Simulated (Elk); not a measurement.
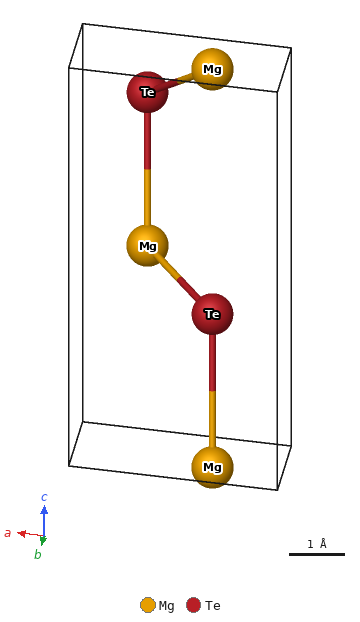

Fig. 1: The structure as given in the input (ball-and-stick view of the cell of the calculation, seen at an oblique angle).

# Single-point calculation of MgTe

System: MgTe (P6₃mc, 4 atoms in the cell).
Method: DFT, TB-mBJ exchange potential with LDA correlation, all-electron APW+lo, Dirac cores, scalar-relativistic bands; ground state, no spin polarisation (Elk 11.2.3 (patched build)).

The structure derives from an entry of the Crystallography Open Database. Its volume is 1.02 times that of the source entry. It belongs to a series of runs on one base structure; here: TB-mBJ, volume scaled by 1.02.

Standard output
```
┌─────────────────────────────────┐
│ Elk code version 11.2.3 started │
└─────────────────────────────────┘

Info(readinput): the functional depends on the density's gradient
 twice the muffin-tin radial points are taken where nrmtscf is not given

┌──────────────────┐
│ Current task : 0 │
└──────────────────┘

Info(findsymcrys): atomic basis shift (lattice) :
  0.6666666667      0.3333333333       0.000000000
See GEOMETRY.OUT for new atomic positions

Warning(gndstate): core states of species 2 leak from the muffin-tin :   0.4354169108E-03

┌──────────────────┐
│ Elk code stopped │
└──────────────────┘
```

INFO.OUT (set-up, first and last loops)
```
┌─────────────────────────┐
│ Elk code version 11.2.3 │
└─────────────────────────┘

All units are atomic (Hartree, Bohr, etc.)

┌─────────────────────────────────────────────────┐
│ Ground-state run starting from atomic densities │
└─────────────────────────────────────────────────┘

Lattice vectors :
   8.598130368       0.000000000       0.000000000
  -4.299065184       7.446199324       0.000000000
   0.000000000       0.000000000       13.94342823

Reciprocal lattice vectors :
  0.7307618096      0.4219055275      -0.000000000
   0.000000000      0.8438110550       0.000000000
   0.000000000      -0.000000000      0.4506198335

Unit cell volume      :    892.7055788
Brillouin zone volume :   0.2778634068

Muffin-tin inner radius fraction :   0.1000000000E-01

Nuclei treated as point charges

Species : 1 (Mg)
 parameters loaded from : Mg.in
 name : magnesium
 nuclear charge    :   -12.00000000
 electronic charge :    12.00000000
 atomic mass :    44305.30466
 muffin-tin radius :    2.190000000
 number of radial points in muffin-tin :    597
 inner part over the whole radius :   0.9117384578E-02
 number on inner part of muffin-tin    :    417
 approximate nuclear radius :   0.5710277704E-04
 number of mesh points to nuclear radius :    193
 atomic positions (lattice), magnetic fields (Cartesian) :
  1 :   0.00000000  0.00000000  0.00000000    0.00000000  0.00000000  0.00000000
  2 :   0.33333333  0.66666667  0.50000000    0.00000000  0.00000000  0.00000000

Species : 2 (Te)
 parameters loaded from : Te.in
 name : tellurium
 nuclear charge    :   -52.00000000
 electronic charge :    52.00000000
 atomic mass :    232600.5708
 muffin-tin radius :    2.580000000
 number of radial points in muffin-tin :    897
 inner part over the whole radius :   0.9784935426E-02
 number on inner part of muffin-tin    :    645
 approximate nuclear radius :   0.8944870508E-04
 number of mesh points to nuclear radius :    338
 atomic positions (lattice), magnetic fields (Cartesian) :
  1 :   0.00000000  0.00000000  0.38500000    0.00000000  0.00000000  0.00000000
  2 :   0.33333333  0.66666667  0.88500000    0.00000000  0.00000000  0.00000000

Total number of atoms per unit cell :    4
Total muffin-tin volume :    231.8660500
 ratio of muffin-tin to unit cell volume :   0.2597340664

Spin treatment :
 spin-unpolarised

Number of Bravais lattice symmetries :   24
Number of crystal symmetries         :   12
Crystal has no inversion symmetry
Complex Hermitian eigensolver will be used

k-point grid :      6     6     4
k-point offset :    0.000000000       0.000000000       0.000000000
k-point set is reduced with full crystal symmetry group
Total number of k-points :       28

Muffin-tin radius times maximum |G+k| :    7.500000000
 using average radius
Maximum |G+k| for APW functions       :    3.144654088
Maximum (1/2)|G+k|²                   :    4.944424667
Maximum |G| for potential and density :    14.00000000
Constant for pseudocharge density :    9
 order of it for each species :   16  16
 order of it for pair densities of each species (exact exchange by exxq0 0: 17) :    9  13
Radial integration step length :    4

G-vector grid sizes :     40    40    63
Number of G-vectors :    41385

Maximum angular momentum used for
 APW functions            :    9
 outer part of muffin-tin :    7
 inner part of muffin-tin :    2

Total nuclear charge    :   -128.0000000
Total core charge       :    76.00000000
Total valence charge    :    52.00000000
Total excess charge     :    0.000000000
Total electronic charge :    128.0000000

Effective Wigner radius, rₛ :    1.185231604

Number of empty states         :     20
Total number of valence states :     47
Total number of core states    :     76

Third-order local-orbitals added for an l without core states : T
Total number of local-orbitals :     72

Using Libxc version 7.0.0
Exchange-correlation functional :    100   208    12
 mgga_x_tb09; lda_c_pw
 gradient requirement :    6
 meta-GGA
 potential-only functional

Smearing type :    3
 Fermi-Dirac
Smearing width :   0.1000000000E-02
Effective electronic temperature (K) :    315.7750248

Mixing type :    1
 Adaptive linear mixing

Kohn-Sham potential initialised from atomic data

┌──────────────────────────────┐
│ Self-consistent loop started │
└──────────────────────────────┘

┌─────────────────┐
│ Loop number : 1 │
└─────────────────┘

Energies :
 Fermi                       :    -0.45029899493239
 sum of occupied eigenvalues :     -8886.6046830370
 electron kinetic            :      14995.635188827
 core electron kinetic       :      14439.209690847
 Coulomb                     :     -28788.900098498
 Coulomb potential           :     -22863.867357515
 nuclear-nuclear             :     -1157.8402522028
 electron-nuclear            :     -32412.401719090
 Hartree                     :      4781.3418727954
 Madelung                    :     -17356.966419740
 xc potential                :     -1018.3725143489
 exchange                    :      0.0000000000000
 correlation                 :      0.0000000000000
 electron entropic           :    -0.22322013352256E-11
 total energy                :     -13793.264909670

Charges :
 core                        :    76.00000000
 valence                     :    52.00000000
 interstitial                :    3.144674164
 muffin-tins (core leakage)
  species : 1 (Mg)
   atom 1                    :    10.22270223     ( -0.3402500539E-06)
   atom 2                    :    10.22270223     ( -0.3402500539E-06)
  species : 2 (Te)
   atom 1                    :    52.20496069     (  0.1251630567E-03)
   atom 2                    :    52.20496069     (  0.1251630567E-03)
 total in muffin-tins        :    124.8553258
 total calculated charge     :    127.9997768
 total charge                :    128.0000000
 error                       :   0.2231831164E-03

Tran-Blaha '09 constant c :    1.383915158

[... loops left out ...]

┌──────────────────┐
│ Loop number : 22 │
└──────────────────┘

Energies :
 Fermi                       :     0.95493448397131E-01
 sum of occupied eigenvalues :     -8494.1911109066
 electron kinetic            :      14787.873221097
 core electron kinetic       :      14324.859344456
 Coulomb                     :     -28396.764437270
 Coulomb potential           :     -22758.818682545
 nuclear-nuclear             :     -1157.8402522028
 electron-nuclear            :     -31734.547176113
 Hartree                     :      4495.6229910453
 Madelung                    :     -17017.355095998
 xc potential                :     -523.24564945805
 exchange                    :      0.0000000000000
 correlation                 :      0.0000000000000
 electron entropic           :    -0.20159817473038E-11
 total energy                :     -13608.891216174

Charges :
 core                        :    76.00000000
 valence                     :    52.00000000
 interstitial                :    6.925598677
 muffin-tins (core leakage)
  species : 1 (Mg)
   atom 1                    :    10.39989247     ( -0.3402500539E-06)
   atom 2                    :    10.39989247     ( -0.3402500539E-06)
  species : 2 (Te)
   atom 1                    :    50.13730819     (  0.4354169108E-03)
   atom 2                    :    50.13730819     (  0.4354169108E-03)
 total in muffin-tins        :    121.0744013
 total calculated charge     :    127.9990987
 total charge                :    128.0000000
 error                       :   0.9012817447E-03

Tran-Blaha '09 constant c :    1.195905467

┌──────────────────────────────┐
│ Self-consistent loop stopped │
└──────────────────────────────┘

Warning : core states of species 2 leak from the muffin-tin :   0.4354169108E-03

Wrote STATE.OUT
```

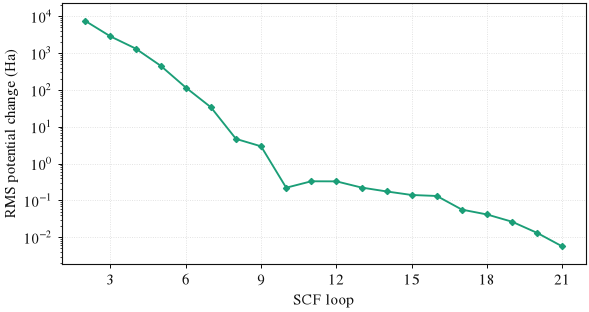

Fig. 2: Convergence of the self-consistent field: RMS potential change against the SCF loop. The residual falls almost steadily, with no more than small rises.

The run was set up as follows.

Input file (elk.in)
```
tasks
  0

xctype
  100 208 12

rgkmax
  7.5

gmaxvr
  14.0

lmaxapw
  9

lmaxo
  7

lmaxi
  2

nrmtscf
  1.5

lradstp
  4

nempty
  5

epspot
  0.6

epsengy
  1e-07

maxscl
  120

swidth
  0.001

mixtype
  1

beta0
  0.15

sppath
  './'

avec
  8.59813036817 0.00000000000 0.00000000000
  -4.29906518410 7.44619932388 0.00000000000
  0.00000000000 0.00000000000 13.94342822982

atoms
  2
  'Mg.in'
  2
  0.333333333333 0.666666666667 0.000000000000   0.000 0.000 0.000
  0.666666666667 0.333333333333 0.500000000000   0.000 0.000 0.000
  'Te.in'
  2
  0.333333333333 0.666666666667 0.385000000000   0.000 0.000 0.000
  0.666666666667 0.333333333333 0.885000000000   0.000 0.000 0.000

ngridk
  6 6 4
```

Launched with:
```bash
OMP_NUM_THREADS=2 elk
```

Key numbers

| quantity | value |
| --- | --- |
| outcome | converged |
| space group (tolerance 0.01 Å) | P6₃mc (186) |
| energy without exchange and correlation | −13608.891216 hartree |
| Fermi energy | 0.095493 hartree |
| gap on the k-point mesh | 3.57 eV |
| hardware | 2 threads of Intel Xeon (Granite Rapids), 32 GiB of memory available, shared host |
| wall time | 58 s (CPU time 1.8 min) |
| peak memory | 0.16 GiB |

Remarks

The program warns: core states of species 2 leak from the muffin-tin.
